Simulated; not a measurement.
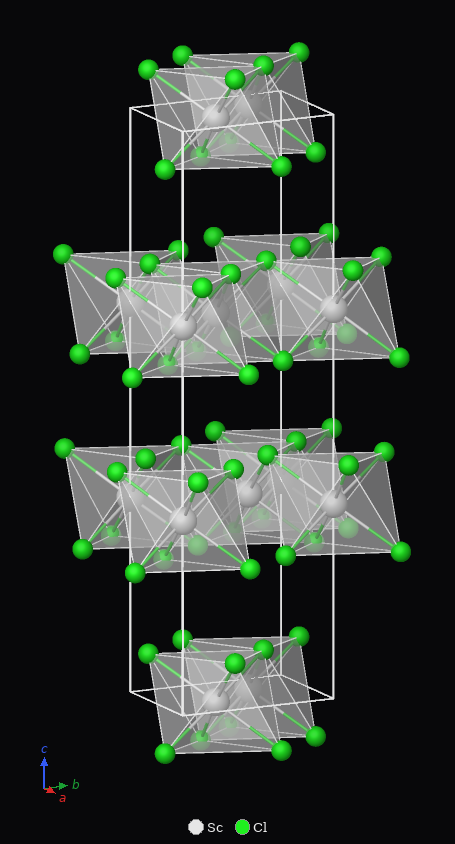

The crystal in a polyhedral representation, seen slightly off an axis. The conventional unit cell is drawn as a box. Some neighbours outside the box are added.

The composition is ScCl3.

Question: What does the coordination shell of Sc look like?

Answer: Six Cl in an octahedral arrangement.

Question: What is Cl bonded to?

Answer: Each Cl has two Sc in a bent arrangement.

Question: Is the bonded network molecular, chain-like, layered or three-dimensional?

Answer: The contacts within bonding distance build ScCl3 layers parallel to (001).

Question: What shapes are drawn, and how do they link up?

Answer: The polyhedra are ScCl6 octahedra; they share edges.

Origin of the cell: a measured structure from the Crystallography Open Database. Earlier steps of the study, as a rule a relaxation of our own, may have changed the cell and positions, so they can lie some per cent off the listed ones. It was the input of a calculation with the program.

At this level of theory the run's own cell isn't at rest (stretched, at -4 GPa and forces up to 0.6 eV/Å), so its distances can differ from those at equilibrium, the more so the softer the solid.

Timing: the run behind this (8 atoms in its input) needed 7.3 s of wall time on 2 threads of Intel Xeon at 2.5 GHz (Skylake/Cascade Lake), with a peak memory of 0.5 GiB. Command: `dft run input.yaml --threads 2 --pin off --max-ram 5120MiB --backend cpu --events-out ev --progress --plain --runs-dir out`. The host was shared, so the time is rough. The program was a development build.
